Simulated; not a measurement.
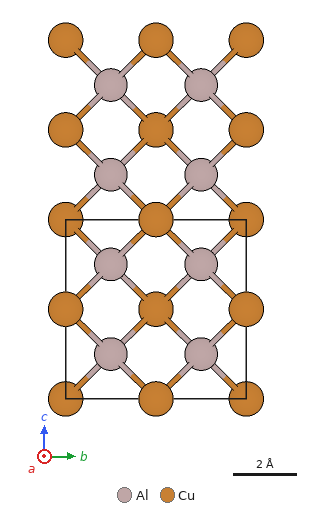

This is the input geometry for a relaxation of solid Al$_{2}$Cu (set up in I4/mmm). Style: ball-and-stick. Shown: the larger cell on standard axes (4 times the calculation's cell), repeated 1 × 1 × 2 with one cell outlined, along the a axis.

The calculation used DFT r2SCAN, scalar-relativistic, plane waves, PAW.

Input
```yaml
crystal:
  lattice:
    - [-2.0303375, 2.0303375, 2.851094]
    - [2.0303375, -2.0303375, 2.851094]
    - [2.0303375, 2.0303375, -2.851094]
  atoms:
    - { symbol: Al, position: [0.75, 0.25, 0.5] }
    - { symbol: Al, position: [0.25, 0.75, 0.5] }
    - { symbol: Cu, position: [0.5, 0.5, 0.0] }
basis:
  ecutwfc: 500
kpoints:
  mp_grid: { grid: [14, 14, 14] }
hamiltonian:
  xc: r2scan
scf:
  occupations: { method: gaussian, width: 0.1 }
output:
  forces: true
  stress: true
  eigenvalues: true
  write_density: true
  write_potential: true
  elf: true
  volumetric_format: npy
relax:
  adjacent_minimum: "off"
  f_tol: 0.005
  max_steps: 80
  cell: { stress_tol: 0.05 }
```

Command:
```bash
dft run input.yaml --threads 1 --pin off --max-ram 2560MiB --backend cpu --events-out ev --progress --plain --runs-dir out
```

Q: Where does the relaxation end?

A: After 2 accepted moves (3 points after the start) the energy has fallen by 0.2 meV per atom. All forces vanish by symmetry, so only the cell relaxes. Pressure: 0.29 GPa at the start and 0.00 GPa at the end. The SCF was repeated once at an unchanged geometry on a basis and grid sized afresh for the cell, which shifted the energy by less than 0.05 meV per atom at most. No atom moves by more than 0.005 Å relative to the cell. Cell: a = b 5.743 → 5.734 Å (−0.1 %), c 5.702 → 5.734 Å (+0.6 %). Volume +0.3 %. Within 0.06 Å the space group is Fm-3m at the start and Fm-3m at the end; at a tighter tolerance it can be lower.

Cost: a run of the r2SCAN cell relaxation behind this (3 atoms in its input) took 88 s of wall time on one thread of Arm Neoverse V2, with a peak memory of 0.62 GiB. The host was shared, and the program was a development build.
